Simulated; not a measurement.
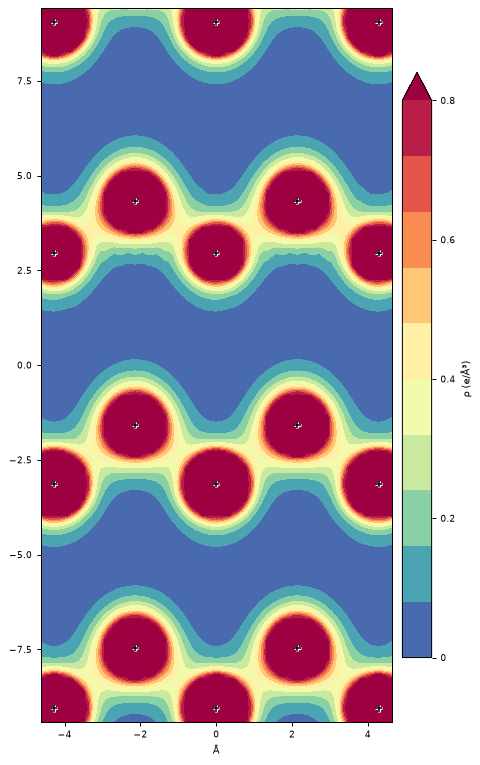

The valence charge density (pseudo) on a plane through atoms (crosses mark nuclei in the plane).

Computed with an electronic-structure code, DFT PBEsol, scalar-relativistic, plane waves, PAW.

Candidates:
A. In, a = 2.98 Å, b = 2.98 Å, c = 5.89 Å, α = 90.00°, β = 90.00°, γ = 90.00°. Space group I4/mmm; computed without spin polarisation.
B. In2GaAs3, a = 4.28 Å, b = 4.28 Å, c = 18.12 Å, α = 90.00°, β = 90.00°, γ = 90.00°. Space group I-4m2; a cell that goes back to a database of computed crystals (as listed there, or changed since), not necessarily the ambient phase; computed pressure about −3 GPa in this cell.
C. NbRh, a = 3.00 Å, b = 3.00 Å, c = 3.42 Å, α = 90.00°, β = 90.00°, γ = 90.00°. Space group P4/mmm; computed pressure about 3 GPa in this cell; computed without spin polarisation.

Question: Which candidate gave the map?

Answer: Candidate B: In2GaAs3 on the (100) plane of the conventional cell, which holds In, Ga and As. Ga–As (2.54 Å): ρ is about 0.43 e/Å³ halfway. In–As (2.67 Å): ρ at the midpoint is about 0.39 e/Å³.

Time and hardware: 3 timed runs behind this (PBEsol single point) took 11 s to 3.6 min of wall time each, on one thread of Arm Neoverse V1 or Intel Xeon Platinum 8488C (Sapphire Rapids). The hosts were shared, so the times are rough. The program was a development build.
